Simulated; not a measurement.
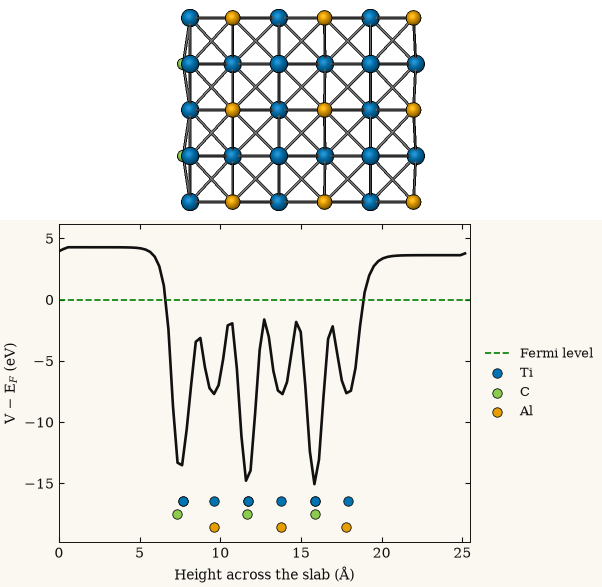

Write a caption with the findings.

Plane-averaged electrostatic potential energy of an electron across the slab; circles at the bottom mark the heights of the atoms (positions after relaxation). The structure is drawn too. System: a (100) slab cut from Ti₃AlC (Pm-3m), ended by TiAl above and Ti₂C below, 15 atoms in the cell. Level of theory: DFT PBE, scalar-relativistic, plane waves, PAW, no spin polarisation, 8×8×1 k mesh, 420 eV cutoff, Gaussian smearing of 0.1 eV.

The work function is 3.63 eV at the right face and 4.27 eV at the left. The vacuum level is 0.65 eV higher at the left than at the right, so the slab carries a dipole along its normal; the ramp in the vacuum, at or near the edge of the plot, is the dipole correction that keeps each side flat. The outermost atoms are 10.6 Å apart, which leaves 14.9 Å of vacuum in a cell 25.4 Å high.

Run time: the PBE relaxation behind this (15 atoms in its input) took 48 s on 2 threads of AMD EPYC 9R45 (Zen 5), with a peak memory of 1.1 GiB. The host was shared, so the time is rough. The program was a development build.
